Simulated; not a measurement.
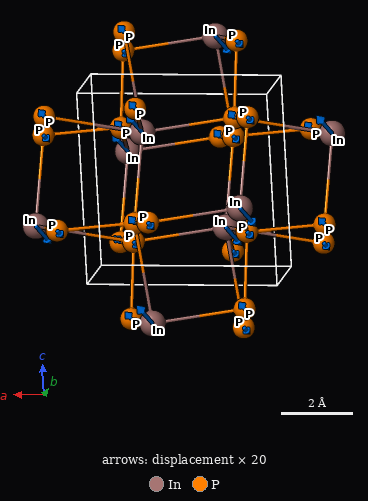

A relaxation of a crystal of InP₃ (built on the database_166 type). The starting structure is drawn; blue arrows show the displacements (the part carried along by the change of the cell is left out), magnified 20 times.

Style: ball-and-stick. Shown: the cell of the calculation, from a free direction.

Case: structure reported for this formula (R-3m, No. 166).

All numbers below come from an electronic-structure code, DFT PBE, scalar-relativistic, plane waves, PAW. Set-up: plane-wave cutoff 420 eV; k-point mesh 6 × 6 × 6; occupations gaussian; smearing width 0.1 eV; no spin polarisation; cell and atoms relaxed; force threshold 0.01 eV/Å; at most 80 steps.

Question: Describe the change and its energy.

Answer: The energy falls by 70.5 meV per cell of the calculation in 4 accepted moves (5 points after the start). Largest force component: 0.17 eV/Å at the start, 0.0085 eV/Å at the end. The pressure goes from 3.09 to 0.04 GPa. At 1 point the geometry stayed and the basis and grid were re-selected for the new cell (energy shift of 2.1 meV per cell of the calculation at most each time). The largest moves relative to the cell, 0.044 Å, are those of In atoms. Largest moves by element: In 0.044 Å, P 0.017 Å. The drawn cell changes as follows: a = b = c 5.418 → 5.512 Å (+1.7 %), α 86.9° → 86.1°, β 86.9° → 86.1°, γ 86.9° → 86.1°; the volume changes by +5.1 %. Near-neighbour distances that change, for instance: In–P 2.636 → 2.683 Å, In–P 2.898 → 2.940 Å, P–P 2.205 → 2.220 Å. The space group stays R-3m (No. 166).

Timing: the PBE cell relaxation behind this (8 atoms in its input) took 35 s of wall time on one thread of Intel Xeon 6975P-C (Granite Rapids), with a peak memory of 0.51 GiB. The command was `dft run input.yaml --threads 1 --pin off --max-ram 2560MiB --backend cpu --events-out ev --progress --plain --runs-dir out`. The host was shared, and the program was a development build.
